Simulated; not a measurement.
ZrH

```cif
data_structure
_symmetry_space_group_name_H-M 'P 1'
_symmetry_Int_Tables_number 1
_cell_length_a 3.3403
_cell_length_b 3.3403
_cell_length_c 4.8206
_cell_angle_alpha 90.000
_cell_angle_beta 90.000
_cell_angle_gamma 90.000
_cell_volume 53.79
loop_
_atom_site_label
_atom_site_type_symbol
_atom_site_fract_x
_atom_site_fract_y
_atom_site_fract_z
_atom_site_occupancy
Zr1 Zr 0.00000 0.50000 0.00000 1
Zr2 Zr 0.50000 0.00000 0.50000 1
H1 H 0.00000 0.00000 0.75000 1
H2 H 0.00000 0.00000 0.25000 1
```

Space group P4₂/mmc; changed on purpose from its base cell (biaxial strain in the a-b plane, c and atoms relaxed: +3.0 %); computed pressure about −2 GPa in this cell.

Theory: DFT r2SCAN, scalar-relativistic, plane waves, PAW.

Question: Predict the valence pseudo-density and electron localisation function between the atoms.

Answer: Zr–H (2.06 Å): ρ at the midpoint is about 0.5 e/Å³; the ELF climbs to about 1 towards the hydrogen.

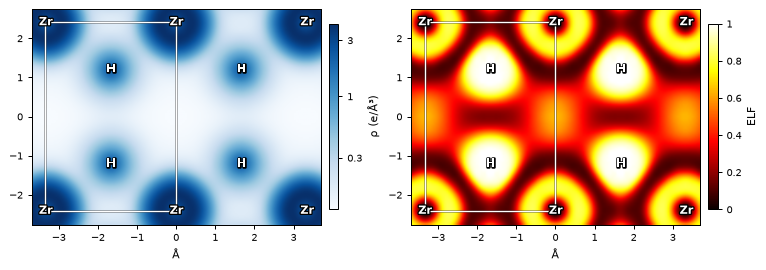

Computed valence pseudo-density and electron localisation function on the (100) plane of the conventional cell, in this order. 

The density is the valence pseudo-density of a PAW calculation; it isn't the true density close to the nuclei.

Timing: the r2SCAN cell relaxation behind this (4 atoms in its input) took 3.1 min (wall time) on one thread of Arm Neoverse V1, with a peak memory of 0.64 GiB. The command was `dft run input.yaml --threads 1 --pin off --max-ram 2560MiB --backend cpu --events-out ev --progress --plain --runs-dir out`. The host was shared, and the program was a development build.
